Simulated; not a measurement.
```xyz
2
Lattice="3.1464 0.0000 0.0000 0.0000 3.1464 0.0000 0.0000 0.0000 3.1464" Properties=species:S:1:pos:R:3 pbc="T T T"
Mo    0.0000    0.0000    0.0000
Mo    1.5732    1.5732    1.5732
```

Space group Im-3m; a cell that goes back to a database of computed crystals (as listed there, or changed since), not necessarily the ambient phase; computed pressure about −5 GPa in this cell.

Level of theory: Kohn-Sham DFT of a periodic cell, PBEsol, built-in PAW.

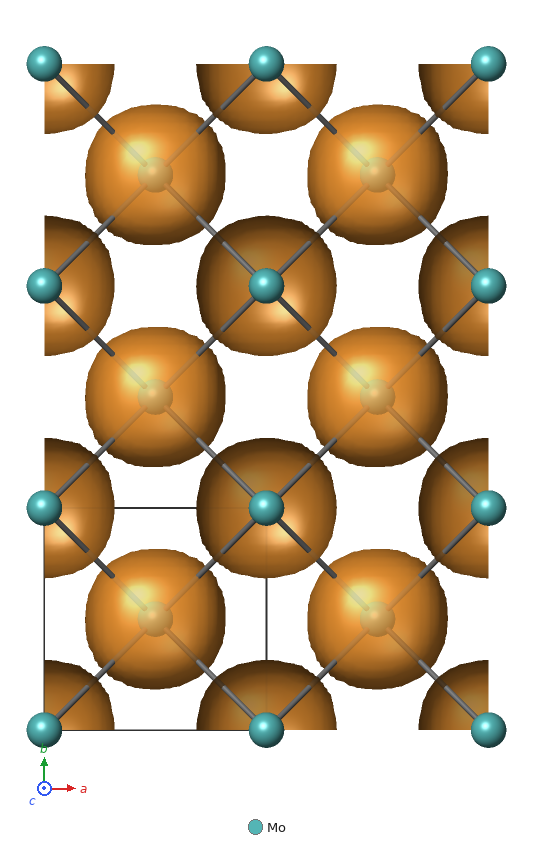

Mo. Isosurface of the valence pseudo-density at 0.6 e/Å³ (orange), seen along the c axis. Sticks mark near contacts.

Core electrons are frozen (PAW), and the valence fields are smoothed inside the atomic spheres.

What does this surface tell about the bonding?

At this value the density breaks into separate islands; it holds about 75 % of the electrons treated as valence (semicore included). It bridges none of the near contacts. It is pinched off along the sampled Mo–Mo (2.72 Å) contacts. On the grid the lowest density along these lines, outside the cores, is 0.38 e/Å³ (Mo–Mo, 2.72 Å).

Metal or insulator at this level of theory?

It is metallic or semimetallic at this level of theory: no gap opens.

A run of the PBEsol single point behind this needed 2.6 s on one thread of Intel Xeon at 2.3 GHz, with a peak memory of 0.32 GiB. The command was `dft run input.yaml --threads 1 --pin off --max-ram 3584MiB --backend cpu --events-out ev --progress --plain --runs-dir out`. The host was shared, and the program was a development build.
